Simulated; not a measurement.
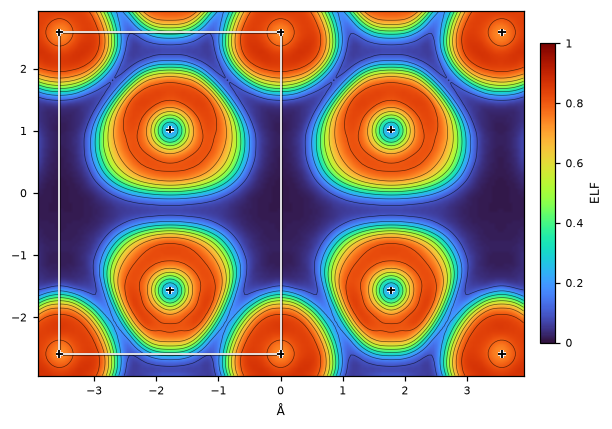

The ELF on a plane through atoms (crosses mark nuclei in the plane).

All numbers below come from an electronic-structure code, Kohn-Sham DFT of a periodic cell, PBE0, built-in PAW.

Candidates:
A. GaP, a = 5.45 Å, b = 5.45 Å, c = 5.45 Å, α = 90.00°, β = 90.00°, γ = 90.00°. Space group F-43m.
B. HfO$_{2}$, a = 3.56 Å, b = 3.56 Å, c = 5.17 Å, α = 90.00°, β = 90.00°, γ = 90.00°. Space group P4₂/nmc; a cell that goes back to a database of computed crystals (as listed there, or changed since), not necessarily the ambient phase; computed pressure about 4 GPa in this cell.
C. La$_{2}$O$_{3}$, a = 3.93 Å, b = 3.93 Å, c = 6.11 Å, α = 90.00°, β = 90.00°, γ = 120.00°. Space group P-3m1; a cell that goes back to a database of computed crystals (as listed there, or changed since), not necessarily the ambient phase.

> Which system is this?

Candidate B: HfO$_{2}$ on the (010) plane of the conventional cell, which holds Hf and O. Hf–O (2.05 Å): the ELF peaks at about 0.85 in the valence shell of O, 0.6 Å from its nucleus, and drops to about 0.20 between the two atoms (no shared electron pair shows on this line). Hf–O (2.37 Å): the ELF peaks at about 0.85 in the valence shell of O, 0.6 Å from its nucleus, and drops to about 0.10 between the two atoms: no shared electron pair shows on this line.

Timing: 3 timed runs behind this (PBE0 band structure; inputs of 2 to 6 atoms) took 42 s to 2.3 min of wall time each, on one NVIDIA H100 GPU, with 2 threads of AMD EPYC 7R13 (Zen 3). The hosts were shared, so the times are rough. The program was a development build.
